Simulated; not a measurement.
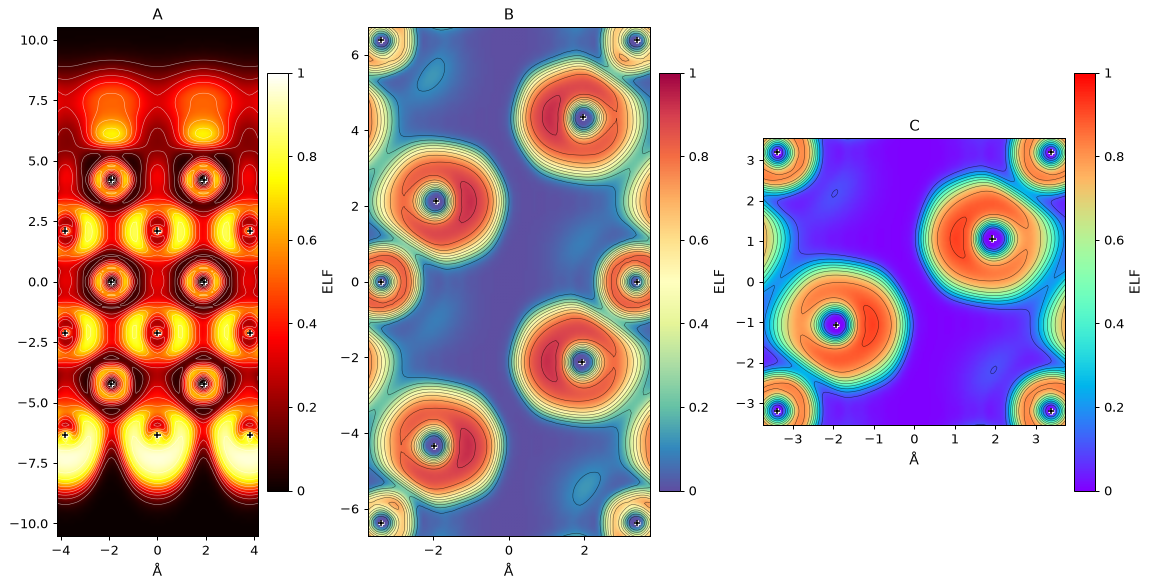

The electron localisation function of 3 systems, each on a plane through atoms (crosses mark nuclei in the plane).

These are results of DFT PBE, scalar-relativistic, plane waves, PAW, not measurements.

System 1: ZrS₂, the (110) plane of the conventional cell. Space group P-3m1; a structure from a database of computed crystals, not necessarily the ambient phase.

```
CELL_PARAMETERS angstrom
3.68521 0.00000 0.00000
-1.84260 3.19148 0.00000
0.00000 0.00000 6.75791
ATOMIC_POSITIONS crystal
Zr 0.00000 0.00000 0.00000
S 0.66667 0.33333 0.78568
S 0.33333 0.66667 0.21432
```

System 2: Zr₃TiS₈ (cell charge +1, with a compensating background) (cell with a defect), the (011) plane of the calculation cell. The program warned that a starting moment wasn't kept; spin-polarised, but the moments vanished.

```cif
data_structure
_symmetry_space_group_name_H-M 'P 1'
_symmetry_Int_Tables_number 1
_cell_length_a 6.7579
_cell_length_b 7.3704
_cell_length_c 7.3704
_cell_angle_alpha 120.000
_cell_angle_beta 90.000
_cell_angle_gamma 90.000
_cell_volume 317.93
loop_
_atom_site_label
_atom_site_type_symbol
_atom_site_fract_x
_atom_site_fract_y
_atom_site_fract_z
_atom_site_occupancy
Ti1 Ti 0.00000 0.50000 0.00000 1
Zr1 Zr 0.00000 0.50000 0.50000 1
Zr2 Zr 0.00000 0.00000 0.00000 1
Zr3 Zr 0.00000 0.00000 0.50000 1
S1 S 0.79125 0.34024 0.15976 1
S2 S 0.79125 0.34024 0.68047 1
S3 S 0.79125 0.81953 0.15976 1
S4 S 0.78466 0.83333 0.66667 1
S5 S 0.20875 0.18047 0.84024 1
S6 S 0.21534 0.16667 0.33333 1
S7 S 0.20875 0.65976 0.84024 1
S8 S 0.20875 0.65976 0.31953 1
```

System 3: TiSi (slab), the (100) plane of the calculation cell, a cut from vacuum to vacuum. Not relaxed (largest force component 1.9 eV/Å); computed without spin polarisation.

```yaml
crystal:
  lattice:
    - [3.62967, 0.00000, 0.00000]
    - [0.00000, 7.62773, 0.00000]
    - [0.00000, 0.00000, 27.67116]
  atoms:
    - { symbol: Si, position: [0.00000, 0.25000, 0.27104] }
    - { symbol: Si, position: [0.00000, 0.75000, 0.27104] }
    - { symbol: Ti, position: [0.00000, 0.50000, 0.34736] }
    - { symbol: Ti, position: [0.00000, 0.00000, 0.34736] }
    - { symbol: Si, position: [0.50000, 0.75000, 0.34736] }
    - { symbol: Si, position: [0.50000, 0.25000, 0.34736] }
    - { symbol: Ti, position: [0.50000, 0.50000, 0.42368] }
    - { symbol: Ti, position: [0.50000, 0.00000, 0.42368] }
    - { symbol: Si, position: [0.00000, 0.25000, 0.42368] }
    - { symbol: Si, position: [0.00000, 0.75000, 0.42368] }
    - { symbol: Ti, position: [0.00000, 0.50000, 0.50000] }
    - { symbol: Ti, position: [0.00000, 0.00000, 0.50000] }
    - { symbol: Si, position: [0.50000, 0.75000, 0.50000] }
    - { symbol: Si, position: [0.50000, 0.25000, 0.50000] }
    - { symbol: Ti, position: [0.50000, 0.50000, 0.57632] }
    - { symbol: Ti, position: [0.50000, 0.00000, 0.57632] }
    - { symbol: Si, position: [0.00000, 0.25000, 0.57632] }
    - { symbol: Si, position: [0.00000, 0.75000, 0.57632] }
    - { symbol: Ti, position: [0.00000, 0.50000, 0.65264] }
    - { symbol: Ti, position: [0.00000, 0.00000, 0.65264] }
    - { symbol: Si, position: [0.50000, 0.75000, 0.65264] }
    - { symbol: Si, position: [0.50000, 0.25000, 0.65264] }
    - { symbol: Ti, position: [0.50000, 0.50000, 0.72896] }
    - { symbol: Ti, position: [0.50000, 0.00000, 0.72896] }
```

Question: Match each panel to its system.

Answer: Panel A is system 3, TiSi: the plane holds Si and Ti. Ti–Si (2.85 Å): the ELF peaks at about 0.75 in the valence shell of Si, 1.0 Å from its nucleus, and is about 0.45 at the midpoint. Panel B is system 2, Zr₃TiS₈: the plane holds Ti, Zr and S. Ti–S (2.48 Å): the ELF peaks at about 0.85 in the valence shell of S, 0.8 Å from its nucleus, and is about 0.50 at the midpoint. Panel C is system 1, ZrS₂: the plane holds Zr and S. Zr–S (2.57 Å): the ELF peaks at about 0.85 in the valence shell of S, 0.8 Å from its nucleus, and is about 0.40 at the midpoint.

Wall times: PBE cell relaxation (3 atoms), 1.4 s on 4 threads of Intel Xeon 6975P-C (Granite Rapids); PBE relaxation (12 atoms), 14 s on 4 threads of Arm Neoverse N1; PBE single point (24 atoms), 2.3 min on 2 threads of Arm Neoverse V2. Launch command of the longest: `dft run input.yaml --threads 2 --pin off --max-ram 5120MiB --backend cpu --events-out ev --progress --plain --runs-dir out`. This isn't a like-for-like benchmark. The hosts were shared, and the program was a development build.
